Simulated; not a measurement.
**TaS$_{2}$: density, localisation and related maps**

```
Ta S
1.0
     3.35000    0.00000    0.00000
    -1.67500    2.90119    0.00000
     0.00000    0.00000    5.86000
Ta S
1 2
Direct
  0.00000 0.00000 0.00000
  0.66667 0.33333 0.75000
  0.33333 0.66667 0.25000
```

Space group P-3m1; not relaxed (largest force 1.1 eV/Å); computed pressure about 9 GPa in this cell.

The calculation used Kohn-Sham DFT of a periodic cell, PBE, built-in PAW.

In a PAW calculation such maps are meaningful between the atoms, not at the nuclei.

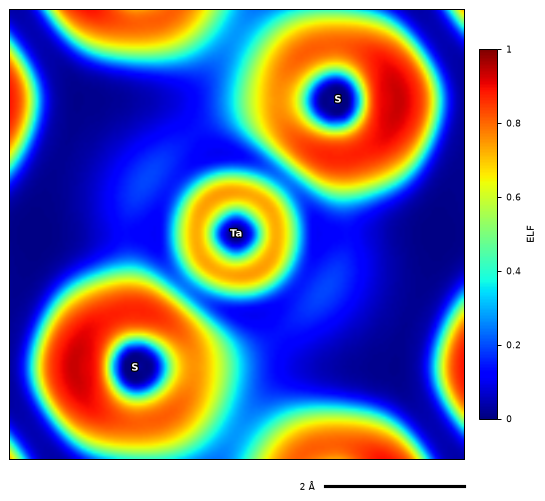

Figure 1. Electron localisation function on the (110) plane of the conventional cell.

What does the map show?

Atoms in the plane: Ta and S.
Ta–S (2.43 Å): the ELF peaks at about 0.85 in the valence shell of S, 0.8 Å from its nucleus, and is about 0.40 at the midpoint.
The features right at Ta lie inside the PAW spheres, where the map follows smoothed inner orbitals and isn't to be read closely.

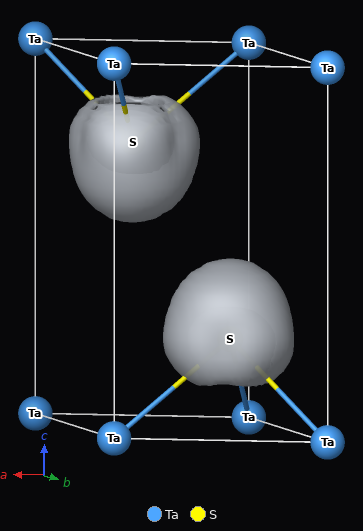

Figure 2. Isosurface of the electron localisation function at 0.8 (grey), seen at an oblique angle. Core shells and regions of very low density are left out. Sticks mark near contacts.

Identify the bonds, lone pairs and shells in this picture.

The surface consists of two regions wrapped around S (the valence shell of each), counted in one cell of 3 atoms. Regions shared between cells count once.

Metal or insulator at this level of theory?

It has no gap at the Fermi level in this calculation; for some compounds with open d or f shells that is a failure of the functional, or of the magnetic order tried, and not a property.

Time and hardware: the PBE single point behind this (3 atoms in its input) took 0.5 s of wall time on 2 threads of Intel Xeon Platinum 8488C (Sapphire Rapids), with a peak memory of 0.36 GiB. Command: `dft run input.yaml --threads 2 --pin off --max-ram 5120MiB --backend cpu --events-out ev --progress --plain --runs-dir out`. The host was shared with other jobs. The program was a development build.
